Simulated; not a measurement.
# TiTeSe: what the electrons do

Space group P3m1. The cell comes from a database of computed structures, not from a measurement.

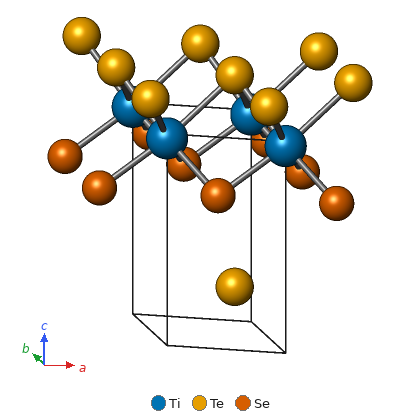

The conventional cell.

```
CELL_PARAMETERS angstrom
3.68513 0.00000 0.00000
-1.84256 3.19141 0.00000
0.00000 0.00000 6.63475
ATOMIC_POSITIONS crystal
Ti 0.00000 0.00000 0.97872
Te 0.66667 0.33333 0.25167
Se 0.33333 0.66667 0.76962
```

Method: DFT PBE, scalar-relativistic, plane waves, PAW.

Core electrons are frozen (PAW), so the maps are meaningful between the atoms, not at the nuclei.

### 1. Bonding charge

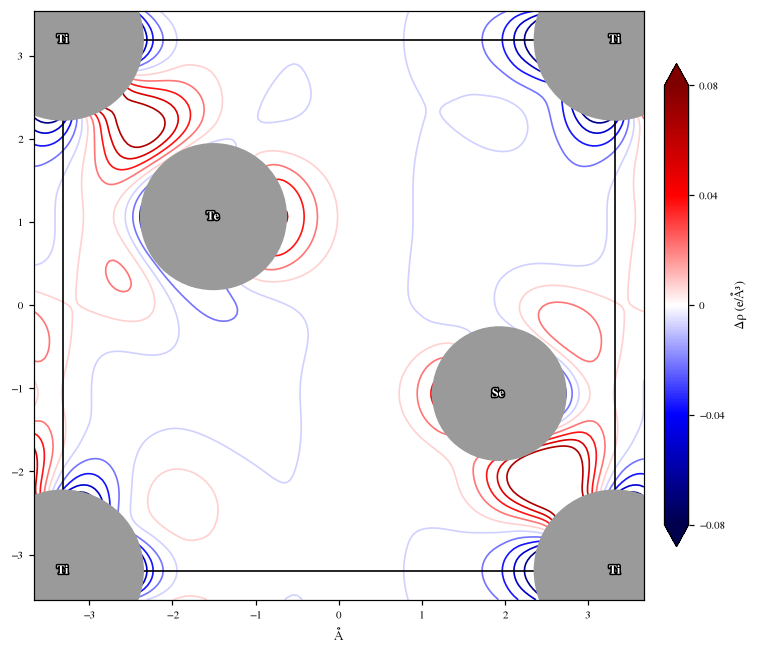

Density of the crystal less the sum of free-atom densities: a map on the (110) plane of the conventional cell, with grey discs over the atomic cores. Cores are masked to 1.0 Å (Ti), 0.9 Å (Te) and 0.8 Å (Se).

Question: What does the deformation density say about the bonding?

Answer: Se–Ti (2.54 Å): Δρ is +0.1 e/Å³ at the midpoint. Te–Ti (2.79 Å): Δρ is +0.08 e/Å³ at the midpoint. Over the whole cell, outside the masked cores, the largest gain, 0.11 e/Å³, lies 1.2 Å from a selenium nucleus and 1.4 Å from a titanium one, and the largest loss lies at the edge of the masked core of Ti. The rearranged charge, half the integral of |Δρ|, is about 0.21 e an atom. Bader charges: Ti +1.48, Te −0.61 and Se −0.87 e.

### 2. States by energy

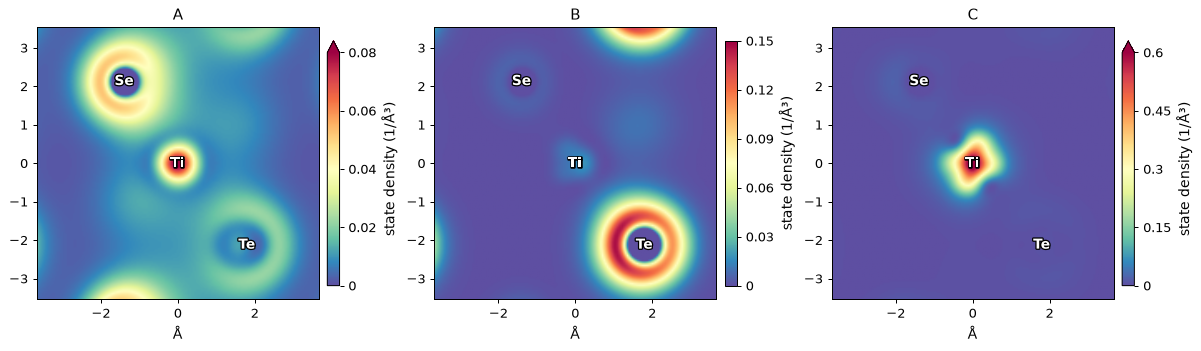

TiTeSe: densities of the states in three energy windows, on the (110) plane of the conventional cell.

Question: Match the panels to the energy ranges (zero at the Fermi level): −11.7 to −10.1 eV, −5.0 to −3.3 eV and 0.0 to +1.2 eV.

Answer: Panel A: −5.0 to −3.3 eV, the lower third of the occupied valence band, mainly Se 4p (45 %), Te 5p (30 %) and Ti 3d (15 %).
Panel B: −11.7 to −10.1 eV, a separate group of bands, mainly Te 5s (85 %).
Panel C: 0.0 to +1.2 eV, the empty states just over the Fermi level, mainly Ti 3d (80 %) and Te 5p (10 %).
The characters are Löwdin shares on a minimal set of atomic orbitals.

### 3. Change of volume

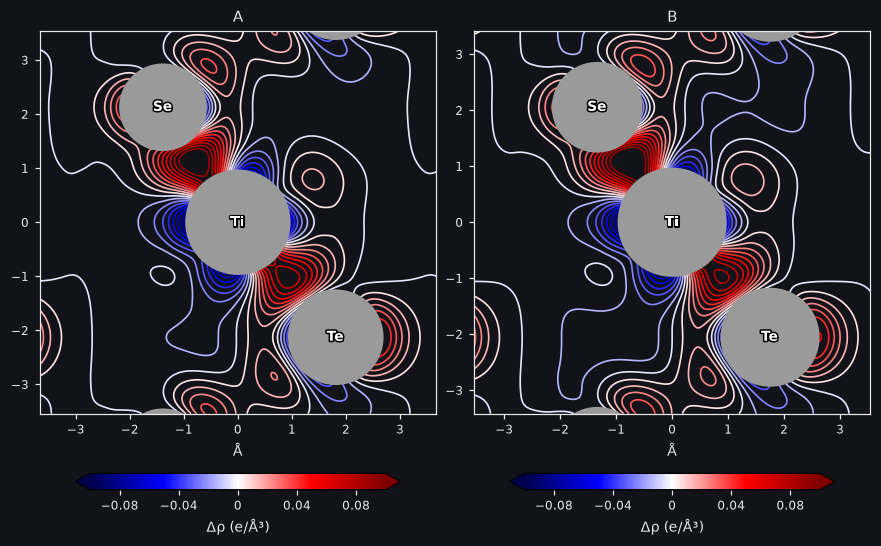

TiTeSe: deformation density on the (110) plane of the conventional cell at two volumes, with the same fractional coordinates and one colour scale. Grey discs cover the cores. Panel B has 90 % of the volume of panel A.

Question: What changes between the database cell and the scaled one?

Answer: From A to B, Se–Ti goes from 2.54 to 2.45 Å, and Δρ at its midpoint from +0.1 to +0.11 e/Å³.
- From A to B, Te–Ti goes from 2.79 to 2.70 Å, and Δρ at its midpoint from +0.077 to +0.083 e/Å³.
- The pressure is 0.4 GPa in A and 9.2 GPa in B.
- Bader charges in A: Ti +1.48, Te −0.61 and Se −0.87 e; in B: Ti +1.43, Te −0.58 and Se −0.85 e.
- The rearranged charge is 0.21 e an atom in A and 0.20 e in B.
- The scaled cell isn't relaxed: forces reach 1.3 eV/Å.

### 4. Moving an atom

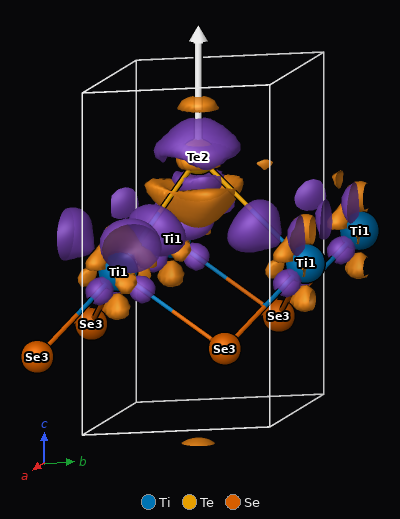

Te2 was moved by 0.15 Å along [0 0 1] in the axes of the cell drawn (arrow, not to scale). Change of the density less the rigid motion of the neutral atom's own density: orange surfaces at +0.008 and purple ones at −0.008 e/Å³, in the cell of the calculation (origin moved) seen slightly off an axis.

Question: How do the electrons respond beyond following the atom?

Answer: About 0.09 e is rearranged in the cell. Outside the cores the largest gain, 0.02 e/Å³, lies 1.1 Å from a tellurium nucleus, and the largest loss, 0.019 e/Å³, lies 1.2 Å from a titanium nucleus and 1.7 Å from a tellurium one.

Question: What restoring force does the calculation give for this move?

Answer: The force on it changes by 1.07 eV/Å along the move, against it: a stiffness of about 7.1 eV/Å² for this sublattice shift.

### 5. Putting it together

Charge passes from Ti (Pauling electronegativity 1.54, the largest loss an atom) to Se (2.55, the largest gain), the direction that the scale predicts; the Bader charges fall short of whole formal charges, as they usually do. The two pressures give a mean stiffness −ΔP/Δln V of about 83 GPa over this range, with the atoms held at their fractional positions.

Run times: 4 timed runs behind this (inputs of 3 atoms) took 14 to 56 s of wall time each, on one thread of Arm Neoverse V2. Launch command: `dft run input.yaml --threads 1 --pin off --max-ram 2560MiB --backend cpu --events-out ev --progress --plain --runs-dir out`. The hosts were shared, so the times are rough. The program was a development build.
